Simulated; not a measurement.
Consider AlSb₈Te₁₂H₉C₃ (slab).

```
CELL_PARAMETERS angstrom
8.54629 0.00000 0.00000
-4.27315 7.40131 0.00000
0.00000 0.00000 27.41279
ATOMIC_POSITIONS crystal
Te 0.50000 0.50000 0.29183
Te 0.50000 0.00000 0.29183
Te 0.00000 0.50000 0.29183
Te 0.00000 0.00000 0.29183
Sb 0.66667 0.33333 0.35443
Sb 0.66667 0.83333 0.35443
Sb 0.16667 0.33333 0.35443
Sb 0.16667 0.83333 0.35443
Te 0.33353 0.16712 0.42588
Te 0.33363 0.66656 0.42587
Te 0.83339 0.16678 0.42594
Te 0.83293 0.66651 0.42588
Sb 0.50006 0.50013 0.49770
Sb 0.50436 0.00210 0.49748
Sb 0.99787 0.49583 0.49746
Sb 0.99781 0.00216 0.49749
Te 0.66726 0.33302 0.55935
Te 0.66705 0.83423 0.55939
Te 0.16575 0.33290 0.55934
Te 0.16682 0.83360 0.55742
Al 0.16779 0.83557 0.66659
C 0.30503 0.10158 0.67338
H 0.32162 0.13847 0.71237
H 0.44178 0.16296 0.65781
H 0.23643 0.16791 0.65655
C 0.90191 0.70701 0.67376
H 0.84054 0.78303 0.65864
H 0.83500 0.57255 0.65666
H 0.86579 0.68572 0.71278
C 0.29658 0.69848 0.67377
H 0.43267 0.76826 0.65765
H 0.31399 0.67989 0.71280
H 0.22270 0.56255 0.65765
```

Level of theory: DFT PBE+D3(BJ), scalar-relativistic, plane waves, PAW.

Q: What will maps of the valence pseudo-density show?

A: C–H (1.10 Å): ρ is about 1.8 e/Å³ halfway.
Al–C (1.98 Å): ρ at the midpoint is about 0.69 e/Å³.
Sb–Te (3.01 Å): the density is about 0.31 e/Å³ at the midpoint.
Al–Te (2.99 Å): ρ is about 0.22 e/Å³ halfway.

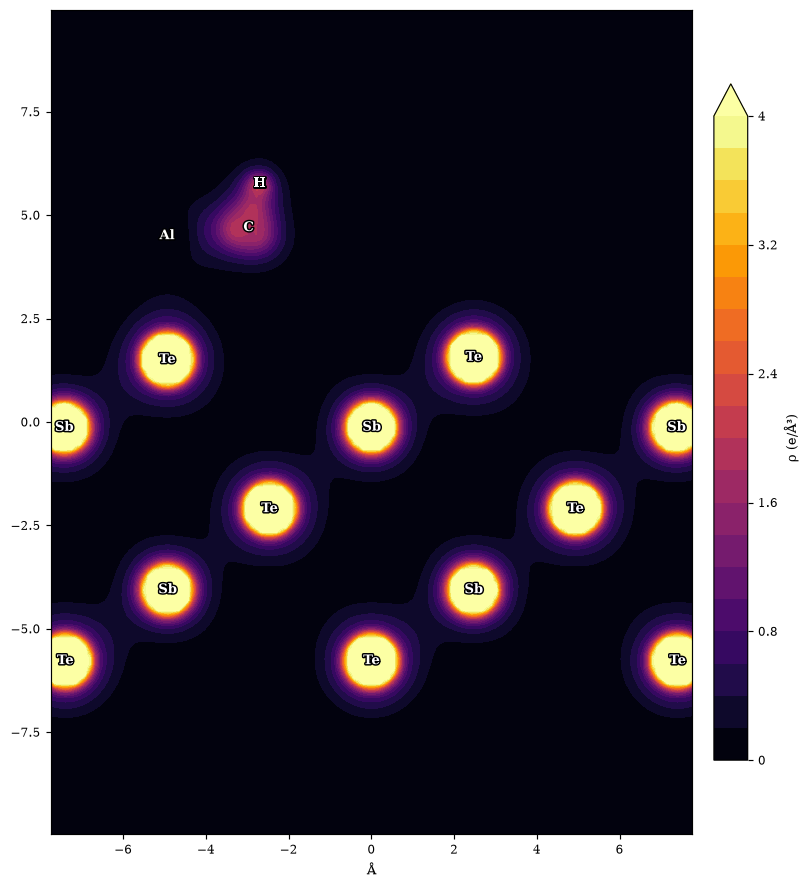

Computed valence pseudo-density on the (110) plane of the calculation cell, a cut from vacuum to vacuum. 

In a PAW calculation such maps are meaningful between the atoms, not at the nuclei.

The PBE+D3(BJ) single point behind this (33 atoms in its input) took 65 s of wall time on 4 threads of Arm Neoverse V1, with a peak memory of 6.2 GiB. Command: `dft run input.yaml --threads 4 --pin off --max-ram 10240MiB --backend cpu --events-out ev --progress --plain --runs-dir out`. The host was shared with other jobs. The program was a development build.
